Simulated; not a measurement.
# ScAs: the band gap up the ladder of functionals

Aim: see whether the published phase of ScAs (Fm-3m) has a gap and how its size depends on the level of theory: PBE, r2SCAN, HSE06.

The runs shown are made with an electronic-structure code. PAW datasets, plane waves. Spin-unpolarised throughout; all numbers are computed.

### Step 1. Starting point

The cell was relaxed beforehand with r2SCAN.

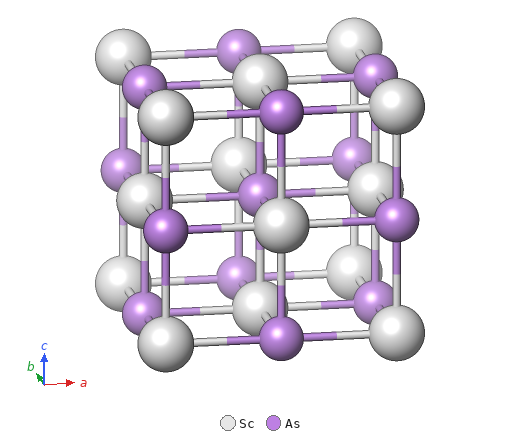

The cell seen slightly off an axis (scandium white, arsenic purple). The conventional cell is drawn.

As a file:

Space group Fm-3m (No. 225). a = 5.474 Å, b = 5.474 Å, c = 5.474 Å, α = 90.00°, β = 90.00°, γ = 90.00°
```tsv
atom	site	symmetry	x	y	z
Sc	4a	m-3m	0.0000	0.0000	0.0000
As	4b	m-3m	0.5000	0.0000	0.0000
```

### Step 2. PBE bands along the symmetry lines

The input, input.yaml:

```yaml
crystal:
  lattice:
    - [0.0, 2.7371058969, 2.7371058969]
    - [2.7371058969, 0.0, 2.7371058969]
    - [2.7371058969, 2.7371058969, 0.0]
  atoms:
    - { symbol: Sc, position: [0.0, 0.0, 0.0] }
    - { symbol: As, position: [0.5, 0.5, 0.5] }
kpoints:
  mp_grid: { grid: [8, 8, 8] }
  band_path:
    path:
      - [[0.0, 0.0, 0.0], [0.5, 4.836397207736e-17, 0.5], [0.625, 0.25, 0.625]]
      - [[0.375, 0.375, 0.75], [0.0, 0.0, 0.0], [0.5, 0.5, 0.5], [0.5, 0.25, 0.75], [0.5, 4.836397207736e-17, 0.5]]
    npoints: 10
hamiltonian:
  xc: pbe
scf:
  occupations: { method: fermi_dirac, width: 0.02 }
  n_extra_bands: 4
output:
  forces: true
  stress: true
  eigenvalues: true
```

The run is started by

```sh
> dft run input.yaml --threads 2 --pin off --max-ram 2211MiB --backend cpu --events-out ev --progress --plain --runs-dir out
```

Standard output:

```text
Warning: RAYON_NUM_THREADS=2 ignored (pool sized by the plan → 2); use --threads N
scf.n_extra_bands = 4 over 13 filled bands (N_el = 26.0): the run solves 17 bands
Engine: dft, aarch64-unknown-linux-gnu
Pseudopotentials: kind: paw
Pseudopotential: Sc, paw, valence charge 11, recommended cutoff 420 eV (normal), Sc.paw
Pseudopotential: As, paw, valence charge 15, recommended cutoff 420 eV (normal), As.paw
Functional definition: PBE
  parameter kappa = 0.804
  parameter beta = 0.06672455060314922
  exchange = pbe_x(kappa = kappa, mu = beta*pi^2/3)
  correlation = pbe_c(beta = beta)
Crystal: 2 atoms, lattice volume = 41.011 Å³
Basis set: ecut = 420 eV, 821 PW (Γ), exchange–correlation on 54×54×54 points (8 copies of the dense FFT grid, shifted against one another)
Bands: 17, of which v1, the nominal top of the filled ones, is band 13 counted from 1 (12 counted from 0)
Symmetry: 48 space group operations
Space group: Fm-3m (ITA 225), of the structure as read, at distance tolerance 3.4e-5 Å
k-points: 29 of 512
Non-local potential: Sc, projectors of the file, l = 0: 3, l = 1: 2, l = 2: 3, l = 3: 1
Non-local potential: As, projectors of the file, l = 0: 2, l = 1: 2, l = 2: 3, l = 3: 1
PAW form: soft (Blöchl's): semilocal exchange-correlation on the pseudo side does not see the compensation charge
PAW one-centre angular grid: Sc, 590 points (default); XC on 64 Gauss nodes
PAW one-centre angular grid: As, 590 points (default); XC on 64 Gauss nodes
Initial density: superposition of atomic densities (neutral atoms: chi_scale 0, normalization atom), corrected by the library's trained network
Initial wavefunctions: pseudopotential atomic-orbital guess
Functional: x = pbe(κ = 0.804, μ = 0.2195149727645171), c = pbe(β = 0.06672455060314922)
SCF iter   1: F=—  HF=-6994.707712 eV  |F-HF|=—  |Δ(HF+E_count)|=         —  Δρ=8.19e-4  dr2=2.58e-4  ethr=1.77e-3  ⟨swp⟩=5.2  Hψ=2064  notcnv=0
preconditioner: auto → none  [insulator: Δε(μ)=0.189 eV  Ē_g=6.798 eV  σ=0.020 eV  W_gap=0.50  n_scr=14 (ndim 8)  ℏωp=16.4 eV  f_vac=0.000  D(μ)=0.59/eV (n_scr^D=0)  ε∞_Penn≈6.8]
SCF iter   2: F=—  HF=-6994.707316 eV  |F-HF|=—  |Δ(HF+E_count)|=   3.97e-4  Δρ=3.96e-4  dr2=3.05e-5  ethr=9.92e-7  ⟨swp⟩=2.0  Hψ=931  notcnv=0
SCF iter   3: F=—  HF=-6994.707343 eV  |F-HF|=—  |Δ(HF+E_count)|=   2.78e-5  Δρ=1.02e-4  dr2=2.13e-6  ethr=1.17e-7  ⟨swp⟩=2.0  Hψ=839  notcnv=0
iter 4 did not close the SCF: its close was put off for the readings that it lacked (scf_convergence_deferred on its scf_iter line)
SCF iter   4: F=-6994.707345 eV  HF=-6994.707345 eV  |F-HF|=1.15e-7  |Δ(HF+E_count)|=   1.37e-6  Δρ=2.28e-5  dr2=7.29e-8  ethr=8.18e-9  ⟨swp⟩=2.0  Hψ=839  notcnv=0
iter 5 did not close the SCF: its close was put off for the readings that it lacked (scf_convergence_deferred on its scf_iter line)
SCF iter   5: F=-6994.707345 eV  HF=-6994.707345 eV  |F-HF|=6.28e-10  |Δ(HF+E_count)|=   1.25e-7  Δρ=2.38e-6  dr2=1.09e-9  ethr=2.81e-10  ⟨swp⟩=2.0  Hψ=604  notcnv=0
SCF iter   6: F=-6994.707345 eV  HF=-6994.707345 eV  |F-HF|=9.09e-12  |Δ(HF+E_count)|=   1.24e-9  Δρ=2.94e-7  dr2=1.21e-11  ethr=4.19e-12  ⟨swp⟩=1.1  Hψ=1461  notcnv=0
SCF 1 converged in 6 iterations: F = -6994.707345 eV  dr2 = 1.21e-11
NSCF: frozen V_eff on 62 k-points
SCF converged after 6 iterations
Free energy (F): -6994.707345 eV
Harris-Foulkes:  -6994.707345 eV  (|F-HF|=9.09e-12)
Internal energy: -6994.706680 eV  (E = F + TS)
E sigma→0 (E₀):  -6994.707012 eV
Entropy (-TS):   -0.000665 eV (-0.332 meV/atom)
Fermi energy:    10.967844 eV
--- Per-component energies (eV) ---
  E_band       = -363.079944
  E_kinetic    = 366.563844
  E_local      = -2427.739815  (includes V_loc(G=0)·N_el)
  E_nonlocal   = -589.255757
  E_hartree    = 1190.996826
  E_xc         = -185.533283
  E_vxc        = -211.110243  (∫ρ·V_xc dr)
  E_paw        = -2790.343787  (= ΣΔE_a)
  E_vpaw       = 116.468382  (= ΣTr[D̂ρ^β])
  E_aug_tail   = 0.000018  (compensation charges beyond the density's cutoff)
  E_ewald      = -2559.394725
  E_smearing   = -0.000665  (= −TS)
  E_closure    = 0.000000  (closes the sum)
  Σ components = -6994.707345   (vs F -6994.707345, Δ=0.00e0)
--- Forces (eV/Å), atoms counted from 1 ---
  atom   1  Sc    -0.00000000     0.00000000    -0.00000000
  atom   2  As     0.00000000    -0.00000000     0.00000000
  max |Σ_I F_I| component: 6.57e-31 eV/Å
--- Stress (GPa, compression-positive) ---
        0.481580      -0.000000       0.000000
       -0.000000       0.481580      -0.000000
        0.000000      -0.000000       0.481580
  P = ⅓ Tr σ = 0.4816 GPa (4.816 kbar)
--- Band table (eV; the first three rows and the last of 29) ---
  k-point 0: bands = ["-38.5837", "-23.6125", "-23.6125", "-23.5964", "-23.5964", "-23.5964", "-17.1805", "-17.1805", "-17.1805", "-0.6099", "11.9226", "11.9226", "11.9226", "12.0073", "12.0073", "12.0073", "12.4231"]
  k-point 1: bands = ["-38.5826", "-23.6129", "-23.6129", "-23.5963", "-23.5962", "-23.5962", "-17.1942", "-17.1809", "-17.1809", "-0.4265", "10.3141", "10.8386", "10.8386", "12.2355", "12.2355", "12.6094", "13.6412"]
  k-point 2: bands = ["-38.5800", "-23.6138", "-23.6138", "-23.5962", "-23.5956", "-23.5956", "-17.2270", "-17.1818", "-17.1818", "0.0749", "8.3820", "9.8799", "9.8799", "12.6767", "12.6767", "12.9099", "15.1302"]
  k-point 28: bands = ["-38.5743", "-23.6136", "-23.6114", "-23.5955", "-23.5955", "-23.5935", "-17.2343", "-17.2343", "-17.2098", "1.1162", "8.0048", "8.0048", "8.5797", "13.2124", "13.2124", "13.7943", "13.9123"]
```

Wall time 1.6 s (2 threads of Arm Neoverse V2, shared host); peak memory 0.31 GiB.

Band energies at the special points (eV, zero at the top of v, the last band that the electrons fill by count):

```csv
point,v−1,v,c,c+1
Γ,0.00,0.00,0.08,0.08
X,-1.86,-1.86,-1.44,1.15
U,-4.01,-2.45,0.21,1.74
K,-4.01,-2.45,0.21,1.74
L,-2.85,-2.85,1.57,1.57
W,-3.92,-3.34,1.29,1.29
```

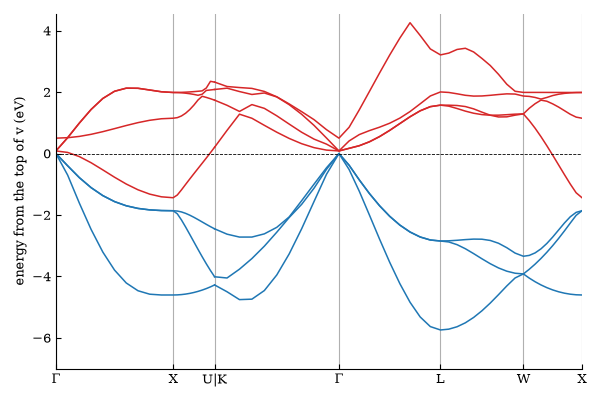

PBE bands near the gap: v and below blue, c and above red.

At the PBE level the bands overlap by 1.44 eV: a metal.

### Step 3. r2SCAN

The levels are read at the listed k-points alone.

Changes to input.yaml since step 2:

```diff
@@ -12,7 +12,11 @@
     path:
-      - [[0.0, 0.0, 0.0], [0.5, 4.836397207736e-17, 0.5], [0.625, 0.25, 0.625]]
-      - [[0.375, 0.375, 0.75], [0.0, 0.0, 0.0], [0.5, 0.5, 0.5], [0.5, 0.25, 0.75], [0.5, 4.836397207736e-17, 0.5]]
-    npoints: 10
+      - [0.0, 0.0, 0.0]
+      - [0.5, 0.0, 0.5]
+      - [0.625, 0.25, 0.625]
+      - [0.375, 0.375, 0.75]
+      - [0.5, 0.5, 0.5]
+      - [0.5, 0.25, 0.75]
+    npoints: 1
 hamiltonian:
-  xc: pbe
+  xc: r2scan
 scf:
```

The run is started by

```sh
> dft run input.yaml --threads 2 --pin off --max-ram 2211MiB --backend cpu --events-out ev --progress --plain --runs-dir out
```

Standard output:

```text
Warning: RAYON_NUM_THREADS=2 ignored (pool sized by the plan → 2); use --threads N
scf.n_extra_bands = 4 over 13 filled bands (N_el = 26.0): the run solves 17 bands
[... 2 set-up lines as earlier in the session ...]
Pseudopotential: Sc, paw, valence charge 11, recommended cutoff 500 eV (meta_gga), Sc.paw
Pseudopotential: As, paw, valence charge 15, recommended cutoff 500 eV (meta_gga), As.paw
Functional definition: r2SCAN
  parameter k0 = 0.174
  parameter k1 = 0.065
  parameter a1 = 4.9479
  exchange = r2scan_x(k0 = k0, k1 = k1, a1 = a1)
  correlation = r2scan_c
Crystal: 2 atoms, lattice volume = 41.011 Å³
Basis set: ecut = 500 eV, 1037 PW (Γ), exchange–correlation on 120×120×120 points (64 copies of the dense FFT grid, shifted against one another)
Bands: 17, of which v1, the nominal top of the filled ones, is band 13 counted from 1 (12 counted from 0)
[... 2 set-up lines as earlier in the session ...]
k-points: 29 of 512
[... 3 set-up lines as earlier in the session ...]
PAW frozen core: Sc, regenerated for the run's functional (the file was generated under x = pbe(κ = 0.804, μ = 0.2195149727645171), c = pbe(β = 0.06672455060314922))
PAW frozen core: As, regenerated for the run's functional (the file was generated under x = pbe(κ = 0.804, μ = 0.2195149727645171), c = pbe(β = 0.06672455060314922))
PAW one-centre angular grid: Sc, 590 points (default); XC on 160 Gauss nodes
PAW one-centre angular grid: As, 590 points (default); XC on 160 Gauss nodes
[... 2 set-up lines as earlier in the session ...]
Functional: x = r2scan, c = r2scan; τ floored in thin density (d = 2e-4 eV/Å³)
SCF iter   1: F=—  HF=-7008.360275 eV  |F-HF|=—  |Δ(HF+E_count)|=         —  Δρ=1.42e-2  dr2=1.37e-1  dr2_τ=9.66e-3  ethr=1.77e-3  ⟨swp⟩=5.4  Hψ=2088  notcnv=0
preconditioner: auto → Kerker (q_TF=auto, 2.529 Å⁻¹)  [metal: Δε(μ)=0.025 eV  Ē_g=7.575 eV  σ=0.020 eV  W_gap=0.28  n_scr=14 (ndim 8)  ℏωp=16.4 eV  f_vac=0.000  D(μ)=0.72/eV (n_scr^D=0)]
SCF iter   2: F=—  HF=-7008.380697 eV  |F-HF|=—  |Δ(HF+E_count)|=   2.04e-2  Δρ=5.40e-3  dr2=2.15e-2  dr2_τ=7.89e-4  ethr=5.25e-4  ⟨swp⟩=2.2  Hψ=1000  notcnv=0  defer=1
preconditioner: auto → none  [insulator: Δε(μ)=0.486 eV  Ē_g=7.355 eV  σ=0.020 eV  W_gap=0.61  n_scr=14 (ndim 8)  ℏωp=16.4 eV  f_vac=0.000  D(μ)=0.76/eV (n_scr^D=0)  ε∞_Penn≈6.0]
SCF iter   3: F=—  HF=-7008.377903 eV  |F-HF|=—  |Δ(HF+E_count)|=   2.79e-3  Δρ=2.25e-3  dr2=1.81e-3  dr2_τ=1.89e-4  ethr=8.28e-5  ⟨swp⟩=2.9  Hψ=775  notcnv=0  defer=1
SCF iter   4: F=—  HF=-7008.377774 eV  |F-HF|=—  |Δ(HF+E_count)|=   1.29e-4  Δρ=6.40e-4  dr2=7.19e-5  dr2_τ=9.95e-6  ethr=6.96e-6  ⟨swp⟩=2.3  Hψ=845  notcnv=0  defer=1
SCF iter   5: F=—  HF=-7008.377849 eV  |F-HF|=—  |Δ(HF+E_count)|=   7.49e-5  Δρ=1.61e-4  dr2=5.95e-6  dr2_τ=4.63e-7  ethr=2.76e-7  ⟨swp⟩=2.0  Hψ=933  notcnv=0  defer=1
SCF iter   6: F=-7008.377854 eV  HF=-7008.377854 eV  |F-HF|=3.08e-8  |Δ(HF+E_count)|=   5.45e-6  Δρ=1.12e-5  dr2=2.78e-8  dr2_τ=3.30e-9  ethr=3.85e-10  ⟨swp⟩=3.2  Hψ=2005  notcnv=0
SCF 1 converged in 6 iterations: F = -7008.377854 eV  dr2 = 2.78e-8
NSCF: frozen V_eff on 6 k-points
SCF converged after 6 iterations
Free energy (F): -7008.377854 eV
Harris-Foulkes:  -7008.377854 eV  (|F-HF|=3.08e-8)
Internal energy: -7008.377140 eV  (E = F + TS)
E sigma→0 (E₀):  -7008.377497 eV
Entropy (-TS):   -0.000715 eV (-0.357 meV/atom)
Fermi energy:    10.893907 eV
--- Per-component energies (eV) ---
  E_band       = -383.801407
  E_kinetic    = 366.710863
  E_local      = -2427.208498  (includes V_loc(G=0)·N_el)
  E_nonlocal   = -590.150819
  E_hartree    = 1191.538969
  E_xc         = -176.988360
  E_vxc        = -229.247325  (∫ρ·V_xc dr)
  E_paw        = -2811.188667  (= ΣΔE_a)
  E_vpaw       = 99.357561  (= ΣTr[D̂ρ^β])
  E_aug_tail   = -0.000003  (compensation charges beyond the density's cutoff)
  E_vtau       = 13.657506  (kinetic-family band-sum trace: ∫τ·v_τ [+ j·A + Jᵃ·Aᵃ] dr)
  E_ewald      = -2559.394725
  E_core_change = -1.695900  (= ΣΔE_core)
  E_smearing   = -0.000715  (= −TS)
  E_closure    = -0.000000  (closes the sum)
  Σ components = -7008.377854   (vs F -7008.377854, Δ=0.00e0)
--- Forces (eV/Å), atoms counted from 1 ---
  atom   1  Sc    -0.00000000     0.00000000     0.00000000
  atom   2  As     0.00000000    -0.00000000     0.00000000
  max |Σ_I F_I| component: 7.89e-31 eV/Å
--- Stress (GPa, compression-positive) ---
       -0.005148      -0.000000       0.000000
       -0.000000      -0.005148      -0.000000
        0.000000      -0.000000      -0.005148
  P = ⅓ Tr σ = -0.0051 GPa (-0.051 kbar)
--- Band table (eV; the first three rows and the last of 29) ---
  k-point 0: bands = ["-40.8103", "-24.2842", "-24.2842", "-24.2667", "-24.2667", "-24.2667", "-18.4151", "-18.4151", "-18.4151", "-1.1955", "11.7943", "11.7943", "11.7943", "12.1787", "12.1787", "12.1787", "12.4880"]
  k-point 1: bands = ["-40.8092", "-24.2847", "-24.2847", "-24.2666", "-24.2664", "-24.2664", "-18.4290", "-18.4153", "-18.4153", "-1.0040", "10.2381", "10.7334", "10.7334", "12.3962", "12.3962", "12.7791", "13.7104"]
  k-point 2: bands = ["-40.8066", "-24.2859", "-24.2859", "-24.2665", "-24.2658", "-24.2658", "-18.4625", "-18.4157", "-18.4157", "-0.4803", "8.2375", "9.7291", "9.7291", "12.8582", "12.8582", "13.1454", "15.2677"]
  k-point 28: bands = ["-40.8008", "-24.2856", "-24.2830", "-24.2656", "-24.2656", "-24.2633", "-18.4693", "-18.4693", "-18.4443", "0.6136", "7.7968", "7.7968", "8.3776", "13.4083", "13.4083", "13.9796", "14.1502"]
```

Wall time 2 s (2 threads of Arm Neoverse V2, shared host); peak memory 0.43 GiB.

Levels at the named points, in eV from the top of band v (v: the last filled band by count, c: the next):

```csv
point,v−1,v,c,c+1
Γ,0.00,0.00,0.38,0.38
X,-1.93,-1.93,-1.16,1.36
U,-4.07,-2.52,0.52,2.10
K,-4.07,-2.52,0.52,2.10
L,-2.91,-2.91,1.92,1.92
W,-4.00,-3.42,1.61,1.61
```

At the r2SCAN level the bands overlap by 1.16 eV: a metal.

### Step 4. HSE06

The input, input.yaml:

```yaml
crystal:
  lattice:
    - [0.0, 2.7371058969, 2.7371058969]
    - [2.7371058969, 0.0, 2.7371058969]
    - [2.7371058969, 2.7371058969, 0.0]
  atoms:
    - { symbol: Sc, position: [0.0, 0.0, 0.0] }
    - { symbol: As, position: [0.5, 0.5, 0.5] }
kpoints:
  mp_grid: { grid: [6, 6, 6] }
hamiltonian:
  xc: hse06
scf:
  occupations: { method: fermi_dirac, width: 0.02 }
  n_extra_bands: 4
output:
  forces: true
  stress: true
  eigenvalues: true
  write_density: true
  write_potential: true
  elf: true
  volumetric_format: npy
```

The run is started by

```sh
> dft run input.yaml --threads 2 --pin off --max-ram 2211MiB --backend cpu --events-out ev --progress --plain --runs-dir out
```

Standard output, cut to the lines that bear on the results:

```text
Warning: output.stress: scf.convergence.dr2_threshold = 1e-7 eV (the SCF's general default) is looser than the 2e-10 eV advised for a printed stress (1e-10 eV for each atom of the cell: 2). What an SCF threshold leaves in a stress goes as its square root, and in the free energy as the [...]
Warning: output.stress: scf.exx.energy_threshold = 1e-6 eV is looser than the 2e-8 eV advised for a stress under a hybrid functional (1e-8 eV for each atom of the cell: 2). Every SCF of the exchange loop can meet its threshold on dr2 while the loop round them stops early: no threshold on [...]
Warning: RAYON_NUM_THREADS=2 ignored (pool sized by the plan → 2); use --threads N
scf.n_extra_bands = 4 over 13 filled bands (N_el = 26.0): the run solves 17 bands
[...]
[... 3 set-up lines as earlier in the session ...]
Functional definition: HSE06
[...]
Crystal: 2 atoms, lattice volume = 41.011 Å³
Basis set: ecut = 420 eV, 821 PW (Γ), exchange–correlation on 54×54×54 points (8 copies of the dense FFT grid, shifted against one another)
[...]
hybrid outer 2: dexx = +1.679e-6 eV, tail = 3.19e-8 eV, Δε = 4.33e-3 eV (about 1.42e-4 eV left of the loop's levels)
hybrid SCF converged: 2 outer / 12 inner (+7 warm-up), last move |dexx| = 1.68e-6 eV, tail = 3.19e-8 eV
Stability not checked: this state was not tested for a lower state beside it, because the functional holds exact exchange (a hybrid, or Hartree-Fock), whose exchange loop this test does not read (fock_operator; see scf.lower_state_search)
Free energy (F): -6996.343631 eV
Frozen-core exchange: fock
[...]
E sigma→0 (E₀):  -6996.343630 eV
Entropy (-TS):   -0.000001 eV (-0.001 meV/atom)
Fermi energy:    10.906039 eV
[...]
--- Forces (eV/Å), atoms counted from 1 ---
  atom   1  Sc    -0.00000000     0.00000000     0.00000000
  atom   2  As    -0.00000000     0.00000000     0.00000000
[...]
--- Stress (GPa, compression-positive) ---
       -0.220245       0.000000       0.000000
       -0.000000      -0.220245      -0.000000
       -0.000000      -0.000000      -0.220245
  P = ⅓ Tr σ = -0.2202 GPa (-2.202 kbar)
--- Band table (eV; the first three rows and the last of 16) ---
  k-point 0: bands = ["-43.0715", "-27.2159", "-27.2159", "-27.2028", "-27.2028", "-27.2028", "-20.0805", "-20.0805", "-20.0805", "-2.1080", "11.8080", "11.8080", "11.8080", "12.5502", "12.5502", "12.5502", "12.7863"]
[...]
```

Wall time 23 s (2 threads of Arm Neoverse V2, shared host); peak memory 1.4 GiB.

With HSE06 the last filled band overlaps the next by 1.08 eV among the points of the k mesh, so there is no gap.

The maps below are laid out on this run's own conventional cell (a, b, c = 5.474, 5.474, 5.474 Å).

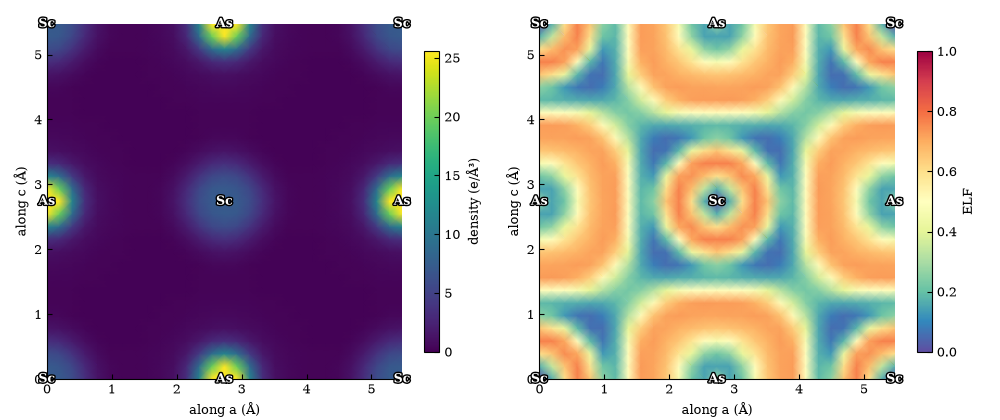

Density (left) and ELF (right) in a lattice plane of the grid's cell (edges 5.47 and 5.47 Å, at 0.000 of the third edge), which holds Sc and As. Only atoms in the plane are labelled; the density scale stops at 25.57 e/Å³. Both are smooth fields of the valence electrons: close to the nuclei they are not physical.

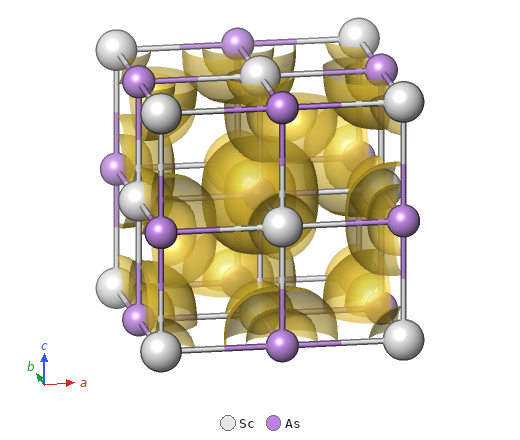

Surface of ELF = 0.66, drawn in one cell.

Maxima of ELF outside the ion cores: 0.73 on the As–Sc line, 1.2 Å from As; 0.72 beside As, off the lines to its neighbours, 1.2 Å from As.

### Step 5. The ladder

```
 level  gap (eV)                kind  from PBE (eV)
   PBE     -1.44             overlap              0
r2SCAN     -1.16             overlap          +0.28
 HSE06     -1.08  overlap, mesh only          +0.36
```

Meshes: PBE 8×8×8, r2SCAN 8×8×8, HSE06 6×6×6. Gaps marked «mesh only» don't see the path that PBE's does.

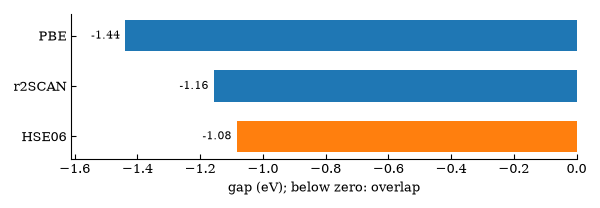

The gap by level: semilocal functionals blue, hybrids orange.

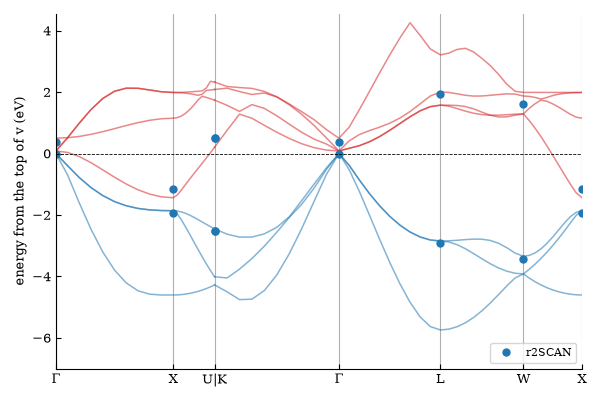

Bands v and c of other levels at the special points, laid over the PBE bands; each set has its own valence top at zero.

Every level leaves the bands touching or overlapping.
